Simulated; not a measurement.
System: ZnCu, space group Pm-3m (No. 221).

The given structure:
```
CELL_PARAMETERS angstrom
2.94500 0.00000 0.00000
0.00000 2.94500 0.00000
0.00000 0.00000 2.94500
ATOMIC_POSITIONS crystal
Zn 0.50000 0.50000 0.50000
Cu 0.00000 0.00000 0.00000
```

Computed with an electronic-structure code: all atoms of one element of a crystal moved along a line, all else fixed, by plane-wave density functional theory with PAW datasets, free energies less that of the undisturbed cell; scalar-relativistic. Level: PBEsol, no spin polarisation.

wave cutoff 420 eV; k mesh 16×16×16; occupations Gaussian; smearing width 0.15 eV; k shift (0, 0, 0) (mesh steps); start as given; moved element Zn; direction (−0.5774, −0.5774, −0.5774) (Cartesian unit vector).

The points at displacement −0.225, −0.075, 0.15 and 0.3 follow from computed ones by symmetry.

Describe the result: the energy change and force along the direction (sum over moved atoms) against displacement. The displacement takes the values −0.3000, −0.2250, −0.1500, −0.0750, 0.0000, 0.0375, 0.0750, 0.1125, 0.1500, 0.1875, 0.2250, 0.2625, 0.3000 Å.

The energy rises on both sides of the starting structure, which is therefore a minimum along this path. The energy change is 0.2258 eV/cell at displacement −0.3000 Å and 0.2258 eV/cell at 0.3000 Å; the lowest computed point is at displacement 0.0000 Å (0.0000 eV/cell), in a single well. The force along the direction (sum over moved atoms) falls from 1.70 eV/Å at displacement −0.3000 Å to −1.70 eV/Å at 0.3000 Å, and changes sign near 0.000 Å. The harmonic force constant k (E = k x²/2 near the start) is 4.43 eV/Å².

```json
{"displacement (Å)": "-0.3000", "energy change (eV/cell)": "0.2258", "force along the direction (sum over moved atoms) (eV/Å)": "1.70"}
{"displacement (Å)": "-0.2250", "energy change (eV/cell)": "0.1202", "force along the direction (sum over moved atoms) (eV/Å)": "1.14"}
{"displacement (Å)": "-0.1500", "energy change (eV/cell)": "0.0514", "force along the direction (sum over moved atoms) (eV/Å)": "0.71"}
{"displacement (Å)": "-0.0750", "energy change (eV/cell)": "0.0125", "force along the direction (sum over moved atoms) (eV/Å)": "0.34"}
{"displacement (Å)": "0.0000", "energy change (eV/cell)": "0.0000", "force along the direction (sum over moved atoms) (eV/Å)": "0.00"}
{"displacement (Å)": "0.0375", "energy change (eV/cell)": "0.0031", "force along the direction (sum over moved atoms) (eV/Å)": "-0.17"}
{"displacement (Å)": "0.0750", "energy change (eV/cell)": "0.0125", "force along the direction (sum over moved atoms) (eV/Å)": "-0.34"}
{"displacement (Å)": "0.1125", "energy change (eV/cell)": "0.0285", "force along the direction (sum over moved atoms) (eV/Å)": "-0.52"}
{"displacement (Å)": "0.1500", "energy change (eV/cell)": "0.0514", "force along the direction (sum over moved atoms) (eV/Å)": "-0.71"}
{"displacement (Å)": "0.1875", "energy change (eV/cell)": "0.0817", "force along the direction (sum over moved atoms) (eV/Å)": "-0.91"}
{"displacement (Å)": "0.2250", "energy change (eV/cell)": "0.1202", "force along the direction (sum over moved atoms) (eV/Å)": "-1.14"}
{"displacement (Å)": "0.2625", "energy change (eV/cell)": "0.1678", "force along the direction (sum over moved atoms) (eV/Å)": "-1.40"}
{"displacement (Å)": "0.3000", "energy change (eV/cell)": "0.2258", "force along the direction (sum over moved atoms) (eV/Å)": "-1.70"}
```

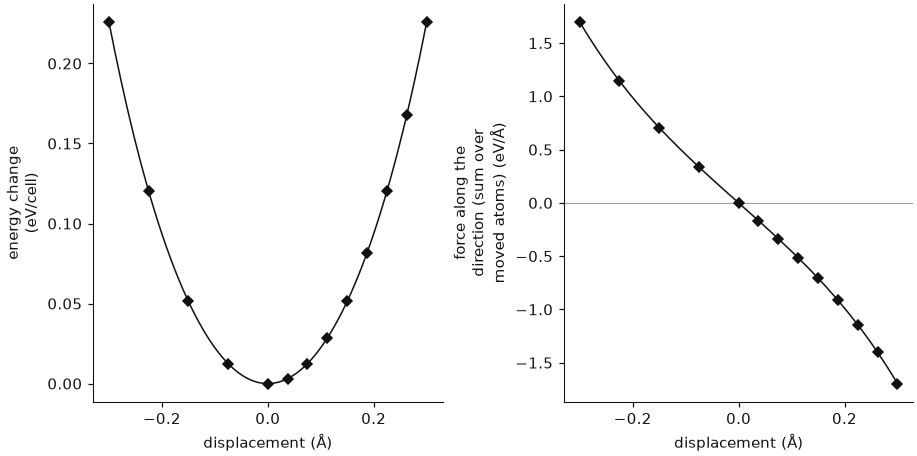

Caveats: reference crystal is not relaxed.

Time and hardware: 9 of the runs behind this (PBEsol single point; inputs of 2 atoms) took 9.9 to 30 s of wall time each (median 21 s), on one thread of Arm Neoverse N1 or Arm Neoverse V1. Launch command of the longest: `dft run input.yaml --threads 1 --pin off --max-ram 2560MiB --backend cpu --events-out ev --progress --plain --runs-dir out`. The hosts were shared with other jobs. The program was a development build.
